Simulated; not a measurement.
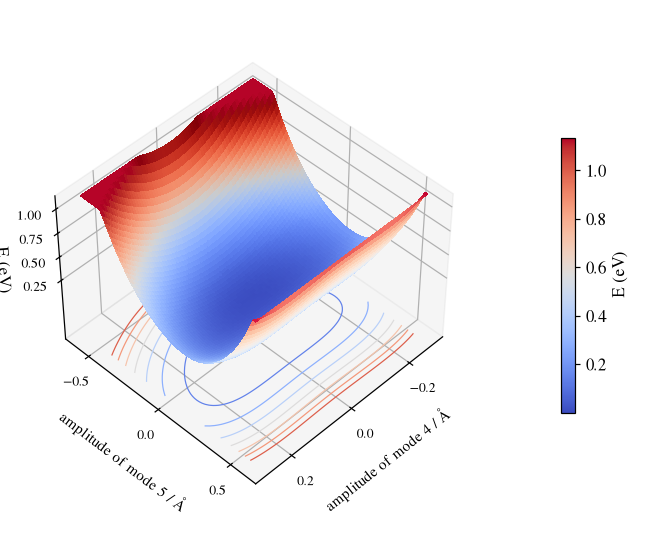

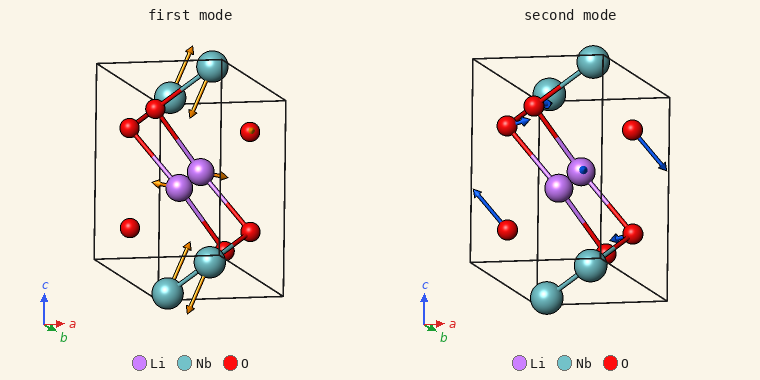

Energy landscape of LiNbO3 (C2/m, No. 12; 10 atoms in the cell). 
- The energy is mapped over two normal modes frozen in (zone-centre modes of the 10-atom cell of this scan).
- Coordinates scanned: (1) amplitude of mode 4 (75 cm⁻¹), largest displacement; (2) amplitude of mode 5 (169 cm⁻¹), largest displacement.
- Nothing is relaxed (the cell and all other modes fixed).
- The grid has 7 × 7 points; 28 points were computed and 21 follow by symmetry.
- Points are written as (first, second).
- Energies: eV per cell, counted from the lowest grid point.
- Theory: DFT PBE, scalar-relativistic, plane waves, PAW. Settings: cutoff 520 eV, k-mesh 6×6×6, gaussian smearing 0.05 eV, no spin polarisation.

In the figure: a relief with its contours projected below, the highest walls cut off. Between grid points the surface is interpolated. The second picture is the structure at the lowest point

Question: What does the map say about the system?

Answer: The lowest grid point is at (0.000 Å, 0.000 Å). It is the only kind of minimum in the scanned range. The highest grid point, (−0.277 Å, −0.584 Å), lies 1.74 eV above the lowest. The gap on the k-mesh is 3.7 eV at the lowest point and runs from 2.7 to 3.8 eV over the map.

The input of one point:

```yaml
crystal:
  lattice:
    - [2.5444835965, -4.8848265039, 0.097578051]
    - [2.5444835965, 4.8848265039, 0.097578051]
    - [-1.0176620964, 0.0, 5.0596985177]
  atoms:
    - { symbol: Li, position: [0.3248936752, 0.6751063248, 0.5] }
    - { symbol: Li, position: [0.6751063248, 0.3248936752, 0.5] }
    - { symbol: Nb, position: [0.1551200587, 0.8448799413, 0.0] }
    - { symbol: Nb, position: [0.8448799413, 0.1551200587, 0.0] }
    - { symbol: O, position: [0.8134834431, 0.8134834431, 0.8051385782] }
    - { symbol: O, position: [0.1865165569, 0.1865165569, 0.1948614218] }
    - { symbol: O, position: [0.0342794741, 0.4560516122, 0.7660263309] }
    - { symbol: O, position: [0.5439483878, 0.9657205259, 0.2339736691] }
    - { symbol: O, position: [0.9657205259, 0.5439483878, 0.2339736691] }
    - { symbol: O, position: [0.4560516122, 0.0342794741, 0.7660263309] }
basis:
  ecutwfc: 520.0
kpoints:
  mp_grid: { grid: [6, 6, 6] }
hamiltonian:
  xc: pbe
  pseudopotentials: { kind: paw, paw: { folder: soft_1 } }
scf:
  occupations: { method: gaussian, width: 0.05 }
output:
  forces: true
  stress: true
  eigenvalues: true
  write_density: true
  write_potential: true
  elf: true
  volumetric_format: npy
```

Time for the 28 points that were run: 11 min on 4 threads of Arm Neoverse N1, on a shared host.
